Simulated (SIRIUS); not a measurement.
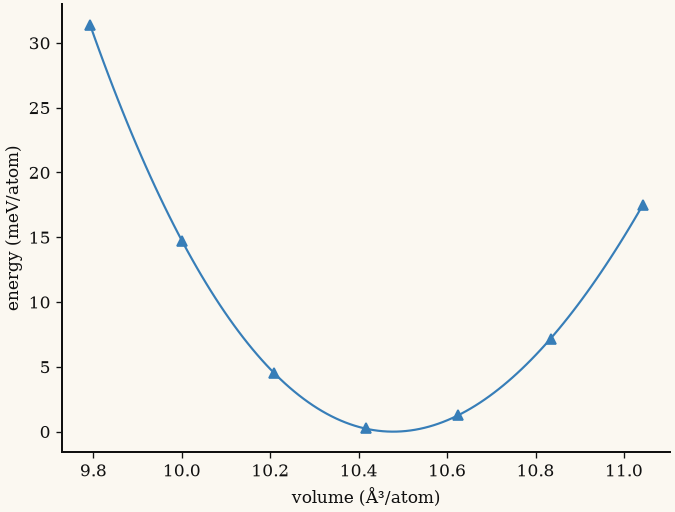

The picture above shows the energy against volume.

Method: all-electron LAPW DFT, no spin polarisation; energies at scaled volumes of the given cell, shape and fractions fixed, counted from the fit's minimum, third-order Birch-Murnaghan fit (SIRIUS 7.12.0). Level: PBEsol.

### For which of these solids was it computed?
A. ZrN, P6_3/mmc (No. 194)
B. CuO, P-6m2 (No. 187)
C. AlN, F-43m (No. 216)

C, AlN: energy from 0.26 meV/atom to 31.42 meV/atom, V0 10.48 Å³/atom, B0 201 GPa. The others give: CuO, energy from 0.25 meV/atom to 66.83 meV/atom, V0 9.121 Å³/atom, B0 200 GPa; ZrN, energy from 0.23 meV/atom to 62.79 meV/atom, V0 11.78 Å³/atom, B0 264 GPa.

For CuO, limits of the calculation: coarse k mesh; the atomic fractions, and in a volume scan the shape, are frozen while scaling, which makes layered, chain and framework solids too stiff.

For ZrN, limits of the calculation: the atomic fractions, and in a volume scan the shape, are frozen while scaling, which makes layered, chain and framework solids too stiff.

Cost: 3 timed runs behind this (PBEsol equation of state; inputs of 2 to 4 atoms) took 3.3 to 44 min of wall time each, on 1 to 2 threads of Arm Neoverse V2 or Intel Xeon at 2.5 GHz (Skylake/Cascade Lake). The hosts were shared with other jobs, which can slow a run.
